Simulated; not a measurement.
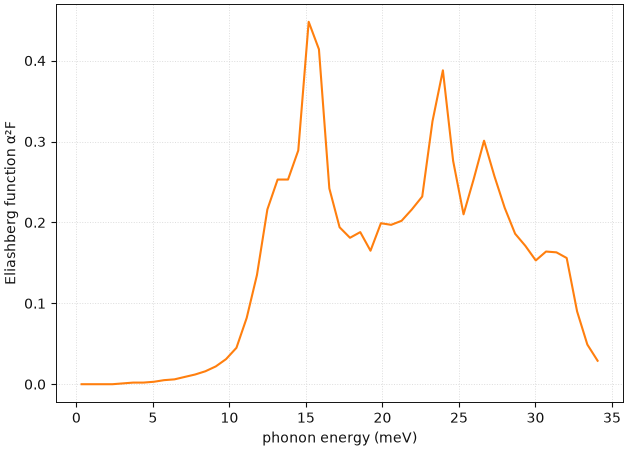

The plot gives the computed Eliashberg function α²F against phonon energy for NbIr, space group P4/mmm (No. 123).

Cell as given: a = 2.839 Å, b = 2.839 Å, c = 3.861 Å, α = 90.00°, β = 90.00°, γ = 90.00°; 2 atoms.

How it was computed, with an electronic-structure code: plane-wave density functional theory, PAW datasets, Methfessel-Paxton smearing 0.2 eV: Eliashberg function alpha2F from a displaced supercell, averaged over each step of the axis. Level: PBEsol, no spin polarisation.

| setting | value |
| --- | --- |
| PAW set | soft_2 |
| wave cutoff | 420 eV |
| k mesh | 12×12×10 |
| supercell | (2, 2, 2) |
| fine mesh | 24×24×20 |

**Where are the peaks of the Eliashberg function, and where does it end?**

The strongest peak lies near 15.2 meV, with others near 13.2, 23.9 and 26.6 meV; the spectrum ends near 34.4 meV.

Keep in mind: no spin-orbit coupling, which matters for these elements; not converged in the fine mesh; small supercell, couplings not converged in it.

The PBEsol phonon run behind this took 67 s of wall time on 8 threads of AMD EPYC 9R45 (Zen 5), with a peak memory of 3.2 GiB. Launch command: `dft run input.yaml --threads 8 --pin off --max-ram 15360MiB --backend cpu --events-out ev --progress --plain --runs-dir out`. The host was shared, and the program was a development build.
